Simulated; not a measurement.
System: zincblende BP, space group F-43m (No. 216), 2 atoms in the primitive cell, in a cell relaxed beforehand; cubic a = 4.520 Å. Here all lengths are changed by ±0.5 %, and the atoms are carried along without relaxing. Computed with an electronic-structure code: PBEsol, built-in PAW set, no spin polarisation, no spin-orbit coupling, 8×8×8 k mesh, 420 eV cutoff, fixed occupations.

Unstrained, the conduction levels that are followed lie 1.11 eV (Δ), 1.21 eV (X) and 3.79 eV (L) above the valence top at Γ.

How will the band edges respond?

Answer. For each 1 % of strain: +41 meV at Δ, +58 meV at X and −180 meV at L. Over dlnV = 3 % that gives deformation potentials of +1.4 eV at Δ, +1.9 eV at X and −6.0 eV at L, against the valence top.

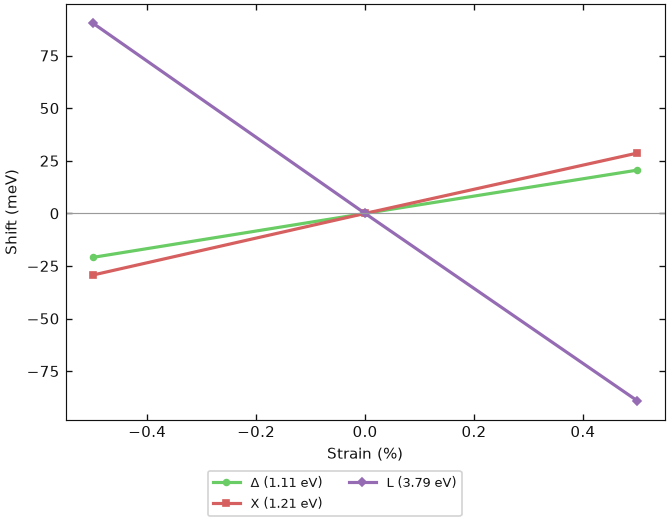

Shifts of the lowest conduction level at the points named, against the centre of the valence top at Γ (unstrained energies in the legend). Δ is the valley on the line from Γ to X. The lowest empty level at Γ is degenerate or close to the next one, and isn't followed.

The PAW data sets were made with another functional. LDA, GGA and most meta-GGA functionals understate gaps.

Time and hardware: 3 timed runs behind this (inputs of 2 atoms) needed 1.1 to 1.4 s of wall time each, on one thread of Intel Xeon Platinum 8488C (Sapphire Rapids). Launch command: `dft run input.yaml --threads 1 --pin off --max-ram 3072MiB --backend cpu --events-out ev --progress --plain --runs-dir out`. The hosts were shared, and the program was a development build.
